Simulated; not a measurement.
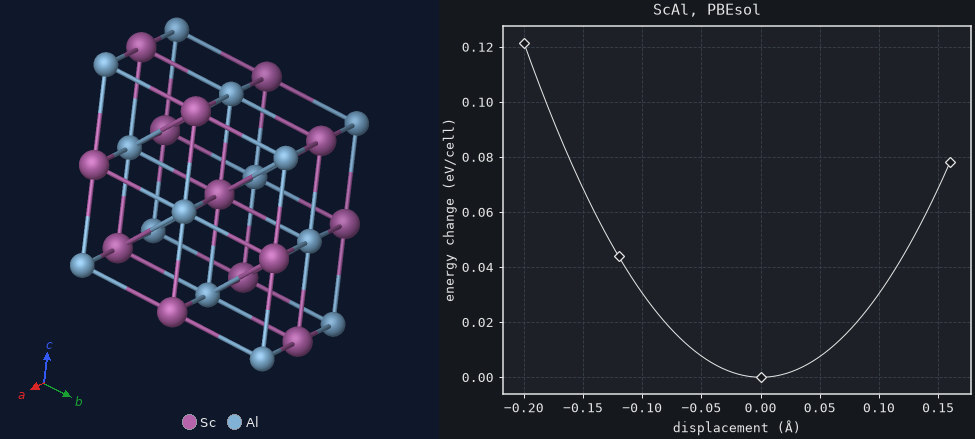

Caption: Energy change against displacement for ScAl, space group Pm-3m (No. 221). The cell is drawn beside the plot.

The energy rises on both sides of the starting structure, which is therefore the lowest of these points. The energy change is 0.1216 eV/cell at displacement −0.20 Å and 0.0781 eV/cell at 0.16 Å; the lowest computed point is at displacement 0.00 Å (0.0000 eV/cell), and no other minimum shows among the points.

Calculation: one atom of a crystal moved along a line, all else fixed, by plane-wave density functional theory with PAW datasets, free energies less that of the undisturbed cell; scalar-relativistic. Level: PBEsol, no spin polarisation.

- wave cutoff: 420 eV
- k mesh: 14×14×14
- occupations: Gaussian
- smearing width: 0.15 eV
- k shift: (0, 0, 0) (mesh steps)
- start: relaxed
- moved atom: 5
- direction: (0, 1, 0) (Cartesian unit vector)

Starting cell:
```yaml
crystal:
  lattice:
    - [-3.34440, 3.34440, 3.34440]
    - [3.34440, -3.34440, 3.34440]
    - [3.34440, 3.34440, -3.34440]
  atoms:
    - { symbol: Sc, position: [0.50000, 0.50000, 0.50000] }
    - { symbol: Sc, position: [0.00000, 0.00000, 0.50000] }
    - { symbol: Sc, position: [0.00000, 0.50000, 0.00000] }
    - { symbol: Sc, position: [0.50000, 0.00000, 0.00000] }
    - { symbol: Al, position: [0.00000, 0.00000, 0.00000] }
    - { symbol: Al, position: [0.50000, 0.50000, 0.00000] }
    - { symbol: Al, position: [0.50000, 0.00000, 0.50000] }
    - { symbol: Al, position: [0.00000, 0.50000, 0.50000] }
```

Cost: 4 of the runs behind this (PBEsol single point; inputs of 8 atoms) took 40 s to 2.7 min of wall time each, on one thread of Intel Xeon Platinum 8259CL (Skylake/Cascade Lake). Launch command: `dft run input.yaml --threads 1 --pin off --max-ram 2560MiB --backend cpu --events-out ev --progress --plain --runs-dir out`. The hosts were shared, so the times are rough. The program was a development build.
